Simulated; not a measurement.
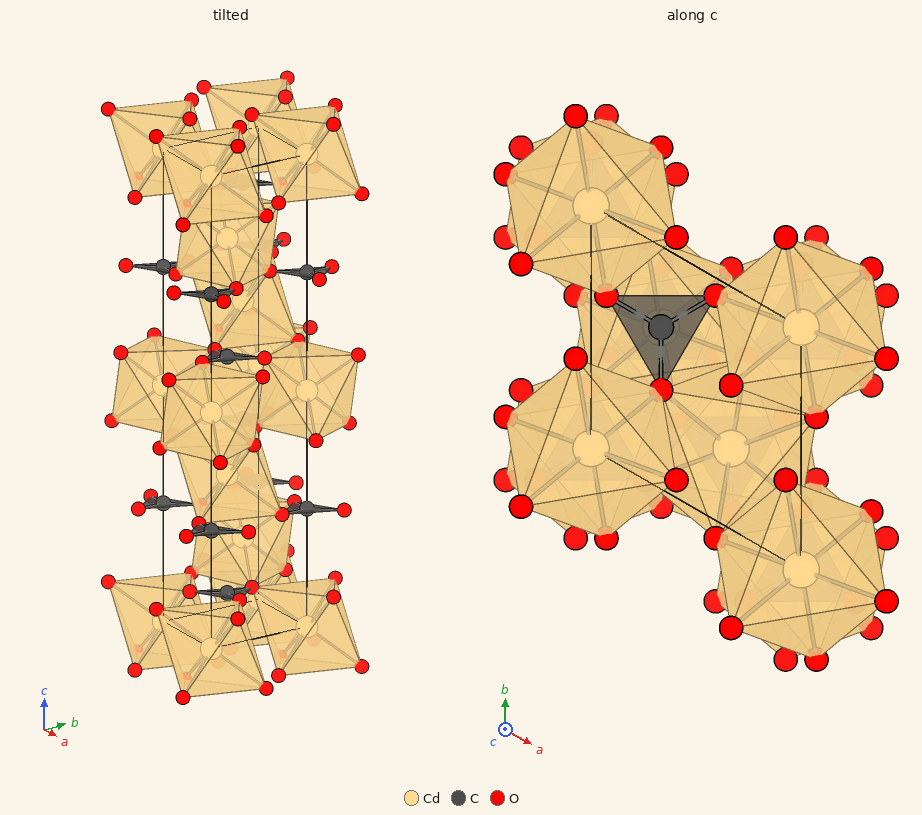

Structure drawing (polyhedral), viewed slightly off an axis and along the c axis. Lines trace the edges of the conventional unit cell. A few atoms beyond the faces are included.

CdCO3, space group R-3c (No. 167), a = 4.945 Å, b = 4.945 Å, c = 16.300 Å, α = 90.00°, β = 90.00°, γ = 120.00°. Starting structure: a structure as deposited in the Crystallography Open Database. Earlier steps of the study may have refined or changed the cell and positions. The program was used for an electronic-structure calculation on it.

This one geometry was computed with an electronic-structure code (DFT, plane waves, PAW) at six levels of theory: r2SCAN, LDA, PBE0, PBE, dielectric-dependent PBE0 (fraction 1/eps_inf of PBE) and LC-wPBE. It was relaxed beforehand with r2SCAN.

### Which level gives the highest pressure at this volume, and what does that say about its equilibrium volume?

Highest: PBE (5.3 GPa), which points to the largest equilibrium volume. Lowest, with the smallest volume: LDA (-5.3 GPa). Levels within 0.5 GPa of each other can't be told apart.

### How does the band gap change with the level of theory?

LDA: a gap of 2.69 eV, indirect; PBE: a gap of 2.88 eV, indirect; r2SCAN: a gap of 3.46 eV, indirect; PBE0: a gap of 5.49 eV, indirect; dielectric-dependent PBE0 (fraction 1/eps_inf of PBE): a gap of 6.02 eV, indirect; LC-wPBE: a gap of 10.58 eV, indirect.

### Collect the results in a table.

| level | cutoff (eV) | k-mesh of the run's cell | gap (eV) | pressure (GPa) |
| --- | --- | --- | --- | --- |
| r2SCAN | 500 | 6×6×6 | 3.46 | 0.0 |
| LDA | 420 | 6×6×6 | 2.69 | -5.3 |
| PBE0 | 420 | 4×4×4 | 5.49 | -0.6 |
| PBE | 420 | 6×6×6 | 2.88 | 5.3 |
| dielectric-dependent PBE0 (fraction 1/eps_inf of PBE) | 420 | 4×4×4 | 6.02 | -1.7 |
| LC-wPBE | 420 | 4×4×4 | 10.58 | -1.9 |

Gaps are taken on the k-mesh or band path of each run.

PAW datasets: the set soft_1.

Time and hardware: 6 timed runs behind this (inputs of 10 atoms) took 2.7 s to 1.8 min of wall time each (median 21 s), on 4 threads of Intel Xeon 6975P-C (Granite Rapids). For example: LDA single point, 2.7 s; PBE band structure, 4.2 s; r2SCAN single point, 5.7 s; LC-wPBE single point, 36 s; PBE0 single point, 82 s. Launch command: `dft run input.yaml --threads 4 --pin off --max-ram 7372MiB --backend cpu --events-out ev --progress --plain --runs-dir out`. This isn't a like-for-like benchmark. The hosts were shared, and the program was a development build.
